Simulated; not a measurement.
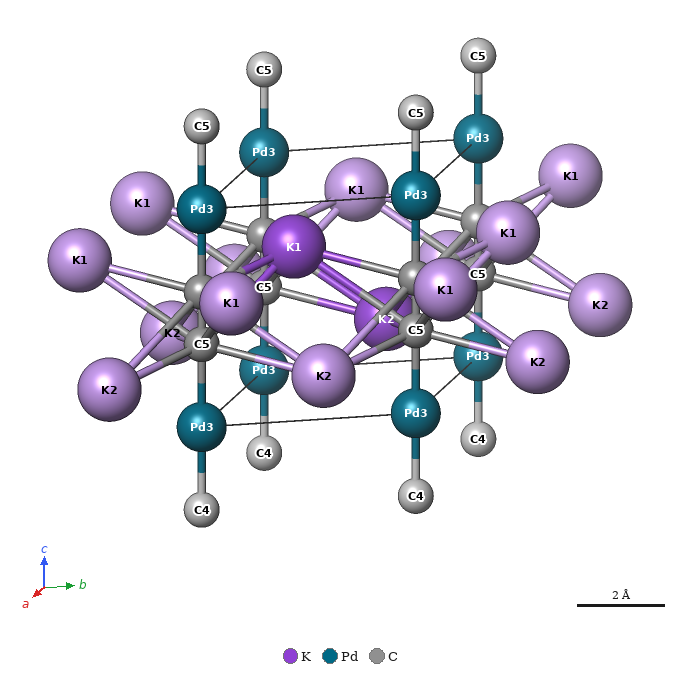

Fig. 1: The input geometry of the first run (ball-and-stick view of the cell of the calculation, seen slightly off an axis; neighbours outside the cell are drawn fainter; atoms are numbered from 1 in the order of the input).

## Two runs on K$_{2}$PdC$_{2}$

System: K$_{2}$PdC$_{2}$ (P-3m1, 5 atoms in the cell).
Method of the first run: DFT PBEsol, scalar-relativistic, plane waves, PAW, no spin polarisation.

The structure derives from a Materials Project entry. Text and figures count atoms from 1; the logs count them from 0 in places.

## The input, the first run
```yaml
crystal:
  lattice:
    - [5.1181840614, 0.0, 0.0]
    - [-2.5590920307, 4.4324774185, 0.0]
    - [0.0, 0.0, 5.25813718]
  atoms:
    - { symbol: K, position: [0.6666666667, 0.3333333333, 0.72019821] }
    - { symbol: K, position: [0.3333333333, 0.6666666667, 0.27980179] }
    - { symbol: Pd, position: [0.0, 0.0, 0.0] }
    - { symbol: C, position: [0.0, 0.0, 0.62019678] }
    - { symbol: C, position: [0.0, 0.0, 0.37980322] }
basis:
  ecutwfc: 420
kpoints:
  mp_grid: { grid: [6, 6, 6] }
hamiltonian:
  xc: pbesol
scf:
  occupations: { method: gaussian, width: 0.05 }
output:
  forces: true
  stress: true
  eigenvalues: true
```

Command:
```bash
dft run input.yaml --threads 1 --pin off --max-ram 1228MiB --backend cpu --events-out ev --progress --plain --runs-dir out
```

Hardware: 1 thread of an Arm (aarch64) CPU, shared host.

## Output, shortened to warnings, some set-up lines, iterations and results (the first run)
```
Basis set: ecut = 420 eV, 2375 PW (Γ), exchange–correlation on 72×72×72 points (8 copies of the dense FFT grid, shifted against one another)
Symmetry: 12 space group operations
k-points: 34 of 216
Initial density: superposition of atomic densities (neutral atoms: chi_scale 0, normalization atom), corrected by the library's trained network
[...]
SCF iter   1: F=—  HF=-10431.806452 eV  |F-HF|=—  |Δ(HF+E_count)|=         —  Δρ=5.59e-3  dr2=5.54e-2  ethr=1.77e-3  ⟨swp⟩=6.5  Hψ=4192  notcnv=0
SCF iter   2: F=—  HF=-10431.794583 eV  |F-HF|=—  |Δ(HF+E_count)|=   1.19e-2  Δρ=2.26e-3  dr2=7.05e-3  ethr=1.26e-4  ⟨swp⟩=2.3  Hψ=1614  notcnv=0  defer=34
SCF iter   3: F=—  HF=-10431.793730 eV  |F-HF|=—  |Δ(HF+E_count)|=   8.53e-4  Δρ=1.13e-3  dr2=2.08e-3  ethr=1.60e-5  ⟨swp⟩=2.0  Hψ=1234  notcnv=0
SCF iter   4: F=—  HF=-10431.793497 eV  |F-HF|=—  |Δ(HF+E_count)|=   2.33e-4  Δρ=4.03e-4  dr2=1.57e-4  ethr=4.73e-6  ⟨swp⟩=2.0  Hψ=1084  notcnv=0
SCF iter   5: F=—  HF=-10431.793546 eV  |F-HF|=—  |Δ(HF+E_count)|=   4.89e-5  Δρ=6.82e-5  dr2=7.69e-6  ethr=3.56e-7  ⟨swp⟩=2.8  Hψ=1494  notcnv=0
SCF iter   6: F=—  HF=-10431.793521 eV  |F-HF|=—  |Δ(HF+E_count)|=   2.56e-5  Δρ=2.01e-5  dr2=8.21e-7  ethr=1.75e-8  ⟨swp⟩=2.2  Hψ=1264  notcnv=0
SCF iter   7: F=-10431.793522 eV  HF=-10431.793522 eV  |F-HF|=8.99e-8  |Δ(HF+E_count)|=   1.03e-6  Δρ=4.45e-6  dr2=3.10e-8  ethr=2.27e-10  ⟨swp⟩=7.1  Hψ=4166  notcnv=0
SCF 1 converged in 7 iterations: F = -10431.793522 eV  dr2 = 3.10e-8
SCF converged after 7 iterations
Free energy (F): -10431.793522 eV
Harris-Foulkes:  -10431.793522 eV  (|F-HF|=8.99e-8)
Internal energy: -10431.793522 eV  (E = F + TS)
E sigma→0 (E₀):  -10431.793522 eV
Fermi energy:    5.585469 eV
--- Per-component energies (eV) ---
  E_band       = -588.881923
  E_kinetic    = 1196.286573
  E_local      = -4909.947423  (includes V_loc(G=0)·N_el)
  E_nonlocal   = 301.244355
  E_hartree    = 1940.109982
  E_xc         = -528.107320
  E_vxc        = -654.467815  (∫ρ·V_xc dr)
  E_paw        = -5398.863511  (= ΣΔE_a)
  E_vpaw       = -402.220275  (= ΣTr[D̂ρ^β])
  E_aug_tail   = 0.000190  (compensation charges beyond the density's cutoff)
  E_ewald      = -3033.076862
  E_core_change = 0.560495  (= ΣΔE_core)
  E_smearing   = -0.000000  (= −TS)
  E_closure    = 0.000000  (closes the sum)
  Σ components = -10431.793522   (vs F -10431.793522, Δ=0.00e0)
--- Forces (eV/Å), atoms counted from 1 ---
  atom   1  K      0.00000000    -0.00000000     0.00842672
  atom   2  K     -0.00000000     0.00000000    -0.00842672
  atom   3  Pd    -0.00000000    -0.00000000     0.00000000
  atom   4  C      0.00000000     0.00000000     0.59819470
  atom   5  C     -0.00000000    -0.00000000    -0.59819470
  max |Σ_I F_I| component: 1.45e-19 eV/Å
--- Stress (GPa, compression-positive) ---
       -0.448366      -0.000000      -0.000000
       -0.000000      -0.448366       0.000000
       -0.000000       0.000000      -0.867914
  P = ⅓ Tr σ = -0.5882 GPa (-5.882 kbar)
```

For the second run the input was changed thus:
```diff
-  mp_grid: { grid: [6, 6, 6] }
+  mp_grid: { grid: [9, 9, 6] }
```

How does the second run compare with the first run?

The free energy of the second run is 0.01 meV per atom higher, which measures how much it depends on this numerical setting. The gap on the mesh goes from 1.37 to 1.42 eV. The number of SCF iterations is the same. The irreducible k-points go from 34 to 62.

## Output, shortened to warnings, some set-up lines, iterations and results (the second run)
```
Basis set: ecut = 420 eV, 2375 PW (Γ), exchange–correlation on 72×72×72 points (8 copies of the dense FFT grid, shifted against one another)
Symmetry: 12 space group operations
k-points: 62 of 486
Initial density: superposition of atomic densities (neutral atoms: chi_scale 0, normalization atom), corrected by the library's trained network
[...]
SCF iter   1: F=—  HF=-10431.806423 eV  |F-HF|=—  |Δ(HF+E_count)|=         —  Δρ=5.59e-3  dr2=5.54e-2  ethr=1.77e-3  ⟨swp⟩=6.3  Hψ=7600  notcnv=0
SCF iter   2: F=—  HF=-10431.794538 eV  |F-HF|=—  |Δ(HF+E_count)|=   1.19e-2  Δρ=2.27e-3  dr2=7.07e-3  ethr=1.26e-4  ⟨swp⟩=2.2  Hψ=2942  notcnv=0  defer=62
SCF iter   3: F=—  HF=-10431.793683 eV  |F-HF|=—  |Δ(HF+E_count)|=   8.55e-4  Δρ=1.13e-3  dr2=2.09e-3  ethr=1.61e-5  ⟨swp⟩=2.0  Hψ=2245  notcnv=0
SCF iter   4: F=—  HF=-10431.793450 eV  |F-HF|=—  |Δ(HF+E_count)|=   2.33e-4  Δρ=4.03e-4  dr2=1.57e-4  ethr=4.75e-6  ⟨swp⟩=2.0  Hψ=1973  notcnv=0
SCF iter   5: F=—  HF=-10431.793500 eV  |F-HF|=—  |Δ(HF+E_count)|=   4.97e-5  Δρ=6.78e-5  dr2=7.66e-6  ethr=3.57e-7  ⟨swp⟩=2.8  Hψ=2708  notcnv=0
SCF iter   6: F=—  HF=-10431.793478 eV  |F-HF|=—  |Δ(HF+E_count)|=   2.20e-5  Δρ=2.01e-5  dr2=8.12e-7  ethr=1.74e-8  ⟨swp⟩=2.2  Hψ=2356  notcnv=0
SCF iter   7: F=-10431.793479 eV  HF=-10431.793479 eV  |F-HF|=8.81e-8  |Δ(HF+E_count)|=   1.02e-6  Δρ=4.37e-6  dr2=3.03e-8  ethr=2.27e-10  ⟨swp⟩=7.0  Hψ=7565  notcnv=0
SCF 1 converged in 7 iterations: F = -10431.793479 eV  dr2 = 3.03e-8
SCF converged after 7 iterations
Free energy (F): -10431.793479 eV
Harris-Foulkes:  -10431.793479 eV  (|F-HF|=8.81e-8)
Internal energy: -10431.793479 eV  (E = F + TS)
E sigma→0 (E₀):  -10431.793479 eV
Fermi energy:    5.606254 eV
--- Per-component energies (eV) ---
  E_band       = -588.882295
  E_kinetic    = 1196.286934
  E_local      = -4909.947189  (includes V_loc(G=0)·N_el)
  E_nonlocal   = 301.243838
  E_hartree    = 1940.109921
  E_xc         = -528.107415
  E_vxc        = -654.467938  (∫ρ·V_xc dr)
  E_paw        = -5398.863392  (= ΣΔE_a)
  E_vpaw       = -402.220120  (= ΣTr[D̂ρ^β])
  E_aug_tail   = 0.000190  (compensation charges beyond the density's cutoff)
  E_ewald      = -3033.076862
  E_core_change = 0.560495  (= ΣΔE_core)
  E_smearing   = -0.000000  (= −TS)
  E_closure    = -0.000000  (closes the sum)
  Σ components = -10431.793479   (vs F -10431.793479, Δ=0.00e0)
--- Forces (eV/Å), atoms counted from 1 ---
  atom   1  K      0.00000000    -0.00000000     0.00841750
  atom   2  K     -0.00000000     0.00000000    -0.00841750
  atom   3  Pd    -0.00000000     0.00000000     0.00000000
  atom   4  C      0.00000000     0.00000000     0.59824303
  atom   5  C     -0.00000000    -0.00000000    -0.59824303
  max |Σ_I F_I| component: 4.63e-18 eV/Å
--- Stress (GPa, compression-positive) ---
       -0.448541      -0.000000      -0.000000
       -0.000000      -0.448541      -0.000000
       -0.000000       0.000000      -0.867964
  P = ⅓ Tr σ = -0.5883 GPa (-5.883 kbar)
```

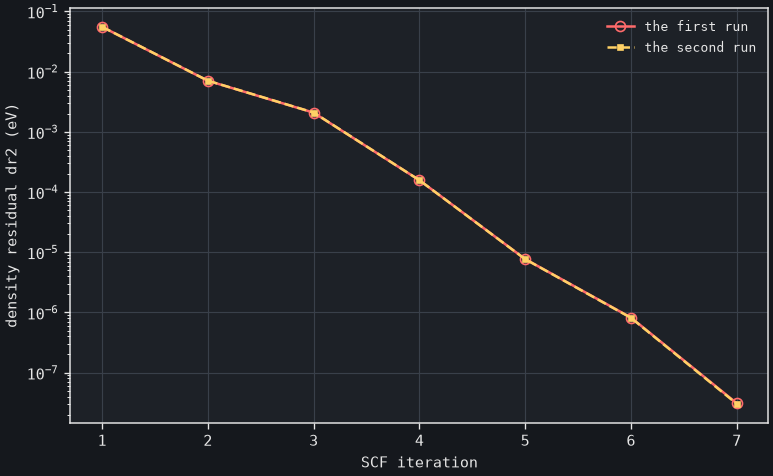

Fig. 2: Convergence of the two runs: density residual dr2 against the SCF iteration. The first run takes 7 iterations in all, and the second run takes 7.

## The two runs side by side

| quantity | the first run | the second run |
| --- | --- | --- |
| outcome | converged | converged |
| free energy per atom (eV) | −2086.3587 | −2086.3587 |
| gap on the mesh (eV) | 1.37 | 1.42 |
| pressure (GPa) | −0.59 | −0.59 |
| largest force (eV/Å) | 0.598 | 0.598 |
| SCF iterations | 7 | 7 |
| irreducible k-points | 34 | 62 |
| plane waves at Γ | 2375 | 2375 |
| wall time (shared host) | 6.7 s | 11 s |
